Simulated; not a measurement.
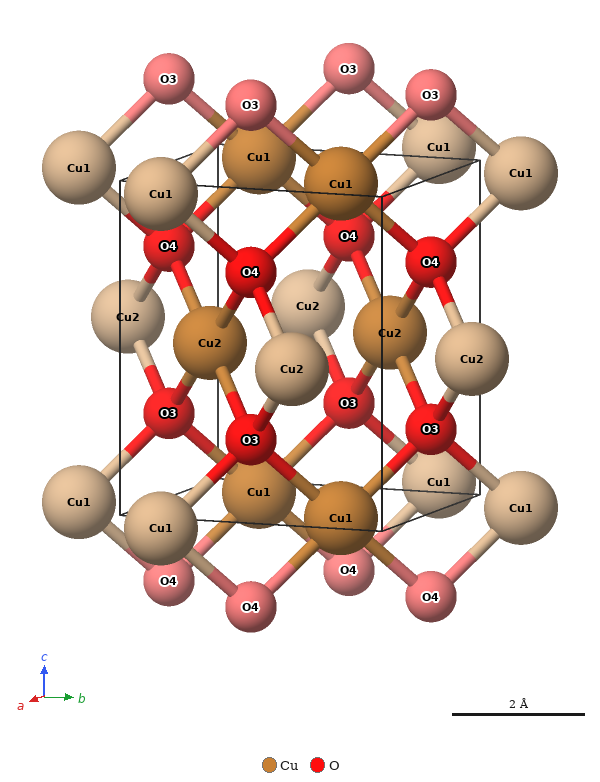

The input geometry of the first run (ball-and-stick view of the cell 2 times as large as that of the calculation, set on its symmetry axes, seen slightly off an axis; neighbours outside the cell are drawn fainter; atoms are numbered from 1 in the order of the input). An atom can appear more than once, as a periodic image. Near neighbours in the periodic cell (some may lie outside the picture): Cu has 4 O at 1.95 Å; O has 4 Cu at 1.95 Å.

**CuO: a changed input and its effect**

System: CuO (Cccm, 4 atoms in the cell).
Method of the first run: DFT r2SCAN, scalar-relativistic, plane waves, PAW, spin-polarised.

The structure derives from a Materials Project entry. Text and figures count atoms from 1; the logs count them from 0 in places.

**Input file, the first run**
```yaml
crystal:
  lattice:
    - [1.990968, -2.15355, 0.0]
    - [1.990968, 2.15355, 0.0]
    - [0.0, 0.0, 5.155928]
  atoms:
    - { symbol: Cu, position: [0.0, 0.5, 0.0], spin: 0.69 }
    - { symbol: Cu, position: [0.5, 0.0, 0.5], spin: 0.69 }
    - { symbol: O, position: [0.5, 0.5, 0.25], spin: 0.36 }
    - { symbol: O, position: [0.5, 0.5, 0.75], spin: 0.36 }
basis:
  ecutwfc: 500
kpoints:
  mp_grid: { grid: [14, 14, 8] }
hamiltonian:
  xc: r2scan
scf:
  occupations: { method: gaussian, width: 0.1 }
output:
  forces: true
  stress: true
  eigenvalues: true
  populations: true
magnetization:
  spin_polarized: true
```

Command:
```bash
dft run input.yaml --threads 1 --pin off --max-ram 2560MiB --backend cpu --events-out ev --progress --plain --runs-dir out
```

Hardware: 1 thread of Intel Xeon (Granite Rapids), 32 GiB of memory available, shared host.

**Output, shortened to warnings, some set-up lines, iterations and results (the first run)**
```
Basis set: ecut = 500 eV, 1151 PW (Γ), exchange–correlation on 96×96×160 points (64 copies of the dense FFT grid, shifted against one another)
Symmetry: 8 space group operations
k-points: 285 of 1568
Initial density: superposition of atomic densities (chi_scale 0.1, normalization cell, long waves kept (reshape's long-wave potential 0.00 eV rms))
[...]
SCF iter   1: F=—  HF=-14396.549913 eV  |F-HF|=—  |Δ(HF+E_count)|=         —  Δρ=5.90e-2 (↑3.96e-2 ↓5.90e-2)  dr2=4.87e-1  dr2_τ=2.21e-2  dr2_m=7.11e-1  M=0.841 μB ∫|m|=0.953 …
SCF iter   2: F=—  HF=-14396.850687 eV  |F-HF|=—  |Δ(HF+E_count)|=   3.01e-1  Δρ=3.44e-2 (↑3.44e-2 ↓3.12e-2)  dr2=2.19e-1  dr2_τ=7.70e-3  dr2_m=2.61e-1  M=0.907 μB ∫|m|=1.002 …
SCF iter   3: F=—  HF=-14397.038057 eV  |F-HF|=—  |Δ(HF+E_count)|=   1.87e-1  Δρ=2.44e-2 (↑2.44e-2 ↓2.31e-2)  dr2=1.56e-1  dr2_τ=3.99e-3  dr2_m=1.13e-1  M=0.933 μB ∫|m|=1.026 …
SCF iter   4: F=—  HF=-14397.285365 eV  |F-HF|=—  |Δ(HF+E_count)|=   2.47e-1  Δρ=1.17e-2 (↑6.01e-3 ↓1.17e-2)  dr2=6.90e-2  dr2_τ=5.52e-4  dr2_m=6.55e-3  M=1.081 μB ∫|m|=1.168 …
SCF iter   5: F=—  HF=-14397.294868 eV  |F-HF|=—  |Δ(HF+E_count)|=   9.50e-3  Δρ=8.66e-3 (↑3.90e-3 ↓8.66e-3)  dr2=3.35e-2  dr2_τ=3.24e-4  dr2_m=4.83e-3  M=1.196 μB ∫|m|=1.283 …
[... 11 lines ...]
SCF iter  17: F=—  HF=-14397.388208 eV  |F-HF|=—  |Δ(HF+E_count)|=   1.92e-7  Δρ=5.12e-5 (↑4.28e-5 ↓5.12e-5)  dr2=2.39e-7  dr2_τ=1.20e-8  dr2_m=8.29e-7  M=1.886 μB ∫|m|=2.061 …
SCF iter  18: F=—  HF=-14397.388210 eV  |F-HF|=—  |Δ(HF+E_count)|=   2.26e-6  Δρ=1.12e-5 (↑9.93e-6 ↓1.12e-5)  dr2=8.52e-8  dr2_τ=1.01e-9  dr2_m=6.24e-10  M=1.886 μB …
SCF iter  19: F=—  HF=-14397.388210 eV  |F-HF|=—  |Δ(HF+E_count)|=   1.69e-8  Δρ=3.85e-6 (↑3.58e-6 ↓3.85e-6)  dr2=7.71e-9  dr2_τ=2.21e-10  dr2_m=1.71e-9  M=1.886 μB …
SCF iter  20: F=-14397.388211 eV  HF=-14397.388211 eV  |F-HF|=3.08e-8  |Δ(HF+E_count)|=   1.20e-7  Δρ=2.74e-6 (↑2.74e-6 ↓2.35e-6)  dr2=4.18e-9  dr2_τ=8.83e-11  dr2_m=2.40e-10 …
SCF 1 converged in 20 iterations: F = -14397.388211 eV  dr2 = 4.18e-9
this state was not tested for a lower state beside it, because the mixer in use, unlike msr1, does not test its closes by its own steps (another_mixer; see scf.mixing.algorithm and scf.lower_state_search)
SCF converged after 20 iterations
Magnetization: 1.8863 μB (25.9431 up, 24.0569 down)
Absolute magnetization: 2.0439 μB (∫|ρ↑−ρ↓|, with the PAW one-centre terms)
Spin contamination: 0.0091 ħ² per cell (⟨S²⟩ above its minimum at these occupations)
Per-site moments (μB) at R_I (Å): [(0.6246414069328073, 0.8053693978757361), (0.6246414069328077, 0.8053693978757362), (0.32832523032154287, 0.8053693978757362), (0.3283252303215428, 0.8053693978757361)]
Free energy (F): -14397.388211 eV
Harris-Foulkes:  -14397.388211 eV  (|F-HF|=3.08e-8)
Internal energy: -14397.385222 eV  (E = F + TS)
E sigma→0 (E₀):  -14397.386716 eV
Entropy (-TS):   -0.002988 eV (-0.747 meV/atom)
Fermi energy:    10.612437 eV
--- Per-component energies (eV) ---
  E_band       = -998.146229
  E_kinetic    = 941.886670
  E_local      = -10144.695611  (includes V_loc(G=0)·N_el)
  E_nonlocal   = 880.093915
  E_hartree    = 4392.972896
  E_xc         = -311.309683
  E_vxc        = -455.018647  (∫ρ·V_xc dr)
  E_paw        = -3666.765946  (= ΣΔE_a)
  E_vpaw       = -1036.762803  (= ΣTr[D̂ρ^β])
  E_aug_tail   = 0.002449  (compensation charges beyond the density's cutoff)
  E_vtau       = 30.405891  (kinetic-family band-sum trace: ∫τ·v_τ [+ j·A + Jᵃ·Aᵃ] dr)
  E_ewald      = -6488.903815
  E_core_change = -0.666098  (= ΣΔE_core)
  E_smearing   = -0.002988  (= −TS)
  E_closure    = -0.000000  (closes the sum)
  Σ components = -14397.388211   (vs F -14397.388211, Δ=0.00e0)
--- Forces (eV/Å), atoms counted from 1 ---
  atom   1  Cu     0.00000000     0.00000000     0.00000000
  atom   2  Cu     0.00000000     0.00000000     0.00000000
  atom   3  O      0.00000000     0.00000000    -0.00000000
  atom   4  O      0.00000000    -0.00000000     0.00000000
  max |Σ_I F_I| component: 2.52e-29 eV/Å
--- Stress (GPa, compression-positive) ---
       -3.961803       0.000000      -0.000000
        0.000000      -5.262985      -0.000000
       -0.000000      -0.000000      -3.043346
  P = ⅓ Tr σ = -4.0894 GPa (-40.894 kbar)
--- Löwdin populations: 4 sites ---
  site symbol       q [e]    m [muB]
     0     Cu     17.9059     0.5295
     1     Cu     17.9059     0.5295
     2      O      6.9736     0.4098
     3      O      6.9736     0.4098
  spilling = 0.004821 (of n_electrons = 50.000000)
```

The input of the second run differs as follows (lines with − go, lines with + come):
```diff
-    - { symbol: Cu, position: [0.0, 0.5, 0.0], spin: 0.69 }
-    - { symbol: Cu, position: [0.5, 0.0, 0.5], spin: 0.69 }
-    - { symbol: O, position: [0.5, 0.5, 0.25], spin: 0.36 }
-    - { symbol: O, position: [0.5, 0.5, 0.75], spin: 0.36 }
+    - { symbol: Cu, position: [0.0, 0.5, 0.0], spin: 1.0 }
+    - { symbol: Cu, position: [0.5, 0.0, 0.5], spin: 1.0 }
+    - { symbol: O, position: [0.5, 0.5, 0.25] }
+    - { symbol: O, position: [0.5, 0.5, 0.75] }
-  mp_grid: { grid: [14, 14, 8] }
+  mp_grid: { grid: [6, 6, 4] }
```

How does the second run compare with the first run?

With the same functional and potentials, the second run lies 0.04 meV per atom lower (other lines of the input change too). The SCF takes 25 iterations against 20. The irreducible k-points go from 285 to 39. On the same kind of shared host the second run took about 0.18 times as long.

**Output, shortened to warnings, some set-up lines, iterations and results (the second run)**
```
Basis set: ecut = 500 eV, 1151 PW (Γ), exchange–correlation on 96×96×160 points (64 copies of the dense FFT grid, shifted against one another)
Symmetry: 8 space group operations
k-points: 39 of 144
Initial density: superposition of atomic densities (chi_scale 0.1, normalization cell, long waves kept (reshape's long-wave potential 0.00 eV rms))
[...]
SCF iter   1: F=—  HF=-14396.349533 eV  |F-HF|=—  |Δ(HF+E_count)|=         —  Δρ=8.34e-2 (↑6.34e-2 ↓8.34e-2)  dr2=4.25e-1  dr2_τ=3.52e-2  dr2_m=1.93e0  M=0.741 μB ∫|m|=0.812 …
SCF iter   2: F=—  HF=-14396.756327 eV  |F-HF|=—  |Δ(HF+E_count)|=   4.07e-1  Δρ=5.26e-2 (↑5.26e-2 ↓4.48e-2)  dr2=2.26e-1  dr2_τ=1.13e-2  dr2_m=7.87e-1  M=0.871 μB ∫|m|=0.933 …
SCF iter   3: F=—  HF=-14396.981578 eV  |F-HF|=—  |Δ(HF+E_count)|=   2.25e-1  Δρ=3.75e-2 (↑3.75e-2 ↓3.20e-2)  dr2=1.61e-1  dr2_τ=6.31e-3  dr2_m=3.75e-1  M=0.920 μB ∫|m|=0.983 …
SCF iter   4: F=—  HF=-14397.228811 eV  |F-HF|=—  |Δ(HF+E_count)|=   2.47e-1  Δρ=2.19e-2 (↑2.19e-2 ↓1.31e-2)  dr2=3.73e-2  dr2_τ=2.00e-3  dr2_m=1.21e-1  M=1.063 μB ∫|m|=1.128 …
SCF iter   5: F=—  HF=-14397.259540 eV  |F-HF|=—  |Δ(HF+E_count)|=   3.07e-2  Δρ=1.43e-2 (↑1.43e-2 ↓9.22e-3)  dr2=2.23e-2  dr2_τ=1.16e-3  dr2_m=5.25e-2  M=1.158 μB ∫|m|=1.225 …
[... 16 lines ...]
SCF iter  22: F=—  HF=-14397.388353 eV  |F-HF|=—  |Δ(HF+E_count)|=   4.55e-5  Δρ=2.80e-5 (↑2.80e-5 ↓2.52e-5)  dr2=3.06e-7  dr2_τ=5.57e-9  dr2_m=1.40e-7  M=1.884 μB ∫|m|=2.059 …
SCF iter  23: F=—  HF=-14397.388354 eV  |F-HF|=—  |Δ(HF+E_count)|=   1.76e-7  Δρ=4.59e-5 (↑3.36e-5 ↓4.59e-5)  dr2=2.12e-7  dr2_τ=7.78e-9  dr2_m=5.79e-7  M=1.884 μB ∫|m|=2.059 …
SCF iter  24: F=—  HF=-14397.388354 eV  |F-HF|=—  |Δ(HF+E_count)|=   1.34e-7  Δρ=1.11e-5 (↑1.06e-5 ↓1.11e-5)  dr2=1.36e-8  dr2_τ=1.09e-9  dr2_m=4.21e-8  M=1.883 μB ∫|m|=2.058 …
SCF iter  25: F=-14397.388354 eV  HF=-14397.388354 eV  |F-HF|=2.01e-8  |Δ(HF+E_count)|=   1.17e-7  Δρ=2.68e-6 (↑2.37e-6 ↓2.68e-6)  dr2=2.92e-9  dr2_τ=8.31e-11  dr2_m=1.16e-10 …
SCF 1 converged in 25 iterations: F = -14397.388354 eV  dr2 = 2.92e-9
this state was not tested for a lower state beside it, because the mixer in use, unlike msr1, does not test its closes by its own steps (another_mixer; see scf.mixing.algorithm and scf.lower_state_search)
SCF converged after 25 iterations
Magnetization: 1.8835 μB (25.9418 up, 24.0582 down)
Absolute magnetization: 2.0403 μB (∫|ρ↑−ρ↓|, with the PAW one-centre terms)
Spin contamination: 0.0090 ħ² per cell (⟨S²⟩ above its minimum at these occupations)
Per-site moments (μB) at R_I (Å): [(0.6241525522690471, 0.8053693978757361), (0.6241525522690472, 0.8053693978757362), (0.32724101206337247, 0.8053693978757362), (0.32724101206337225, 0.8053693978757361)]
Free energy (F): -14397.388354 eV
Harris-Foulkes:  -14397.388354 eV  (|F-HF|=2.01e-8)
Internal energy: -14397.385287 eV  (E = F + TS)
E sigma→0 (E₀):  -14397.386820 eV
Entropy (-TS):   -0.003067 eV (-0.767 meV/atom)
Fermi energy:    10.626744 eV
--- Per-component energies (eV) ---
  E_band       = -998.108644
  E_kinetic    = 941.890657
  E_local      = -10144.752360  (includes V_loc(G=0)·N_el)
  E_nonlocal   = 880.109633
  E_hartree    = 4393.022379
  E_xc         = -311.309991
  E_vxc        = -455.019484  (∫ρ·V_xc dr)
  E_paw        = -3666.778140  (= ΣΔE_a)
  E_vpaw       = -1036.787705  (= ΣTr[D̂ρ^β])
  E_aug_tail   = 0.002449  (compensation charges beyond the density's cutoff)
  E_vtau       = 30.406123  (kinetic-family band-sum trace: ∫τ·v_τ [+ j·A + Jᵃ·Aᵃ] dr)
  E_ewald      = -6488.903815
  E_core_change = -0.666098  (= ΣΔE_core)
  E_smearing   = -0.003067  (= −TS)
  E_closure    = -0.000000  (closes the sum)
  Σ components = -14397.388354   (vs F -14397.388354, Δ=0.00e0)
--- Forces (eV/Å), atoms counted from 1 ---
  atom   1  Cu     0.00000000     0.00000000     0.00000000
  atom   2  Cu     0.00000000     0.00000000     0.00000000
  atom   3  O      0.00000000     0.00000000    -0.00000000
  atom   4  O      0.00000000    -0.00000000     0.00000000
  max |Σ_I F_I| component: 2.52e-29 eV/Å
--- Stress (GPa, compression-positive) ---
       -3.953719       0.000000      -0.000000
        0.000000      -5.227500      -0.000000
       -0.000000      -0.000000      -3.069955
  P = ⅓ Tr σ = -4.0837 GPa (-40.837 kbar)
--- Löwdin populations: 4 sites ---
  site symbol       q [e]    m [muB]
     0     Cu     17.9060     0.5292
     1     Cu     17.9060     0.5292
     2      O      6.9736     0.4086
     3      O      6.9736     0.4086
  spilling = 0.004815 (of n_electrons = 50.000000)
```

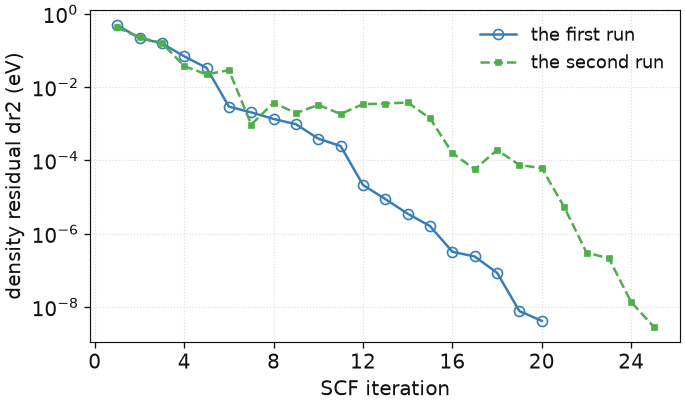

Convergence of the two runs: density residual dr2 against the SCF iteration. The first run takes 20 iterations in all, and the second run takes 25.

**The two runs side by side**

| quantity | the first run | the second run |
| --- | --- | --- |
| outcome | converged | converged |
| free energy per atom (eV) | −3599.3471 | −3599.3471 |
| energy per atom, smearing taken to zero (eV) | −3599.3467 | −3599.3467 |
| gap on the mesh (eV) | 0.00 | 0.00 |
| net moment of the cell (μB) | 1.89 | 1.88 |
| absolute moment of the cell (μB) | 2.04 | 2.04 |
| pressure (GPa) | −4.09 | −4.08 |
| largest force (eV/Å) | 0.000 | 0.000 |
| SCF iterations | 20 | 25 |
| irreducible k-points | 285 | 39 |
| plane waves at Γ | 1151 | 1151 |
| wall time (shared host) | 80 s | 15 s |

For both runs: The electronic state found may not be the lowest one. Warnings: no lower state was ruled out.
